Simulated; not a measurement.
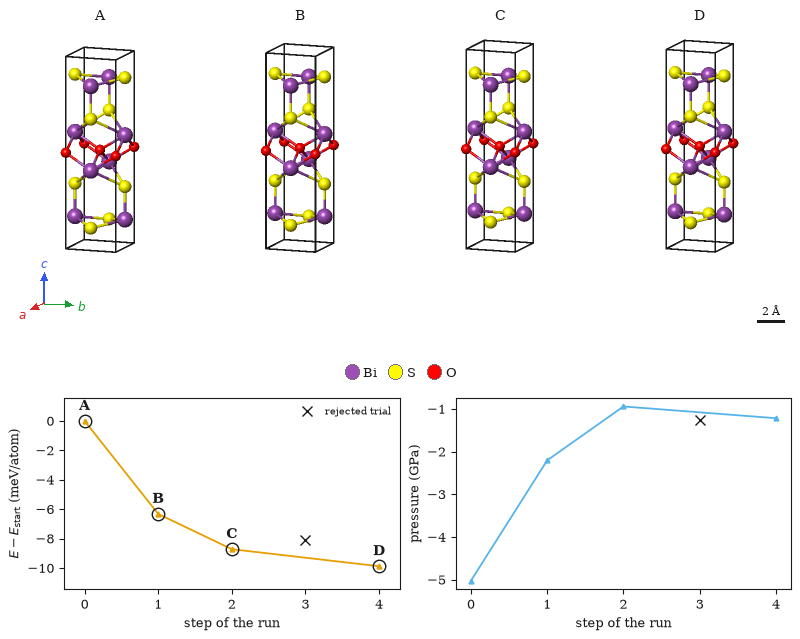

Frames of a relaxation of solid Bi2S2O (set up in P4/nmm), marked on the history of the run. A ball-and-stick model of the cell of the calculation, seen slightly off an axis.

Case: volume × 1.10, shape and atoms relaxed.

Method: DFT r2SCAN, scalar-relativistic, plane waves, PAW. Settings: plane-wave cutoff 500 eV; k-point mesh 8 × 8 × 2; occupations gaussian; smearing width 0.02 eV; no spin polarisation; cell relaxed at fixed volume; force threshold 0.01 eV/Å; at most 30 steps.

Q: What happens along the run?

A: The run was cut off at its time limit before it had confirmed the relaxation, so the last structure need not be the relaxed one. The energy falls by 9.9 meV per atom in 3 accepted moves (4 points after the start). The largest force component goes from 0.39 to 0.023 eV/Å. The pressure goes from −5.02 to −1.22 GPa. The line search rejected the trial step at point 3 of the run, counted from 0. The largest moves relative to the cell, 0.34 Å, are those of S atoms. By element the largest moves are S 0.34 Å, Bi 0.30 Å. O stays in place. The drawn cell changes at constant volume: a = b 4.040 → 3.969 Å (−1.7 %), c 14.868 → 15.399 Å (+3.6 %). Some distances before and after: Bi–S 3.206 → 3.137 Å, Bi–S 2.890 → 2.837 Å, Bi–S 2.549 → 2.502 Å, Bi–O 2.383 → 2.346 Å. The space group stays P4/nmm (No. 129). The run took 2.4 min on 2 threads of Arm Neoverse V2, with other jobs on the host, peak memory 1.1 GiB. From step 0 to 1: Bi atoms move most (0.20 Å), energy −6.3 meV per atom. From step 1 to 2: S atoms move most (0.20 Å), energy −2.4 meV per atom. From step 2 to 4: Bi and S atoms move most (0.06 Å), energy −1.2 meV per atom.

| step | E − E(0), meV/atom | largest force component, eV/Å | pressure, GPa | note |
| --- | --- | --- | --- | --- |
| 0 | 0.00 | 0.3939 | -5.02 |  |
| 1 | -6.32 | 0.5151 | -2.20 |  |
| 2 | -8.72 | 0.1737 | -0.94 |  |
| 3 | -8.12 | 0.2407 | -1.26 | rejected |
| 4 | -9.88 | 0.0232 | -1.22 |  |

Limits of the set-up: layers or molecules are held without a dispersion correction, so any spacing between them is unreliable.
